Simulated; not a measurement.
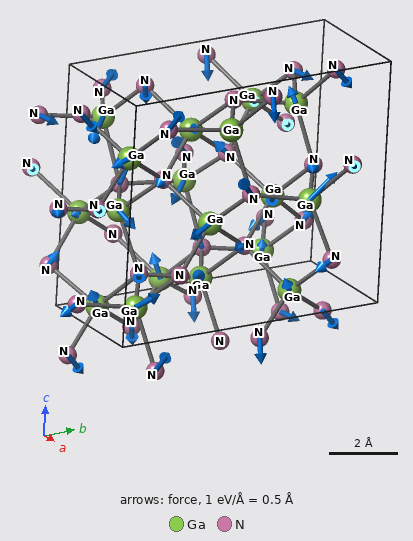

Starting geometry of solid GaN (set up in P1) with the computed forces as blue arrows. The picture is a ball-and-stick view of the cell of the calculation, seen slightly off an axis.

Computed with DFT PBE, scalar-relativistic, plane waves, PAW. Settings: plane-wave cutoff 420 eV; k-point mesh 2 × 2 × 2; occupations gaussian; smearing width 0.02 eV; mesh shifted by (0.5, 0.5, 0.5); no spin polarisation; atoms relaxed in a fixed cell; force threshold 0.03 eV/Å; at most 25 steps.

### Is this structure relaxed? If not, where do the atoms go?

It isn't relaxed: the largest force vector, on a Ga atom, is 3.25 eV/Å. The atoms end up moving mostly along the starting forces (cosine between the two patterns 0.88). The largest move is that of a Ga atom, 0.14 Å roughly along [0 2 3]. By element the largest moves are Ga 0.14 Å, N 0.13 Å. The lattice vectors keep their values. Near-neighbour distances that change, for instance: Ga–N 1.811 → 1.965 Å, Ga–N 2.102 → 1.975 Å, Ga–N 2.081 → 1.968 Å, Ga–N 1.860 → 1.966 Å. Among the angles between lasting bonds that change: Ga–N–Ga 100.6° → 109.7°, N–Ga–N 103.0° → 109.7°, Ga–N–Ga 115.6° → 109.2°. The space group (tolerance 0.01 Å) goes from P1 (No. 1) to P6_3mc (No. 186). Over 2 accepted moves (3 points after the start) the energy falls by 47.8 meV per atom. The largest force component goes from 2.9 to 0.027 eV/Å. 1 step only repeated the SCF at the same geometry. The run took 41 s on 8 threads of Arm Neoverse V1, on a shared host, peak memory 1.8 GiB.
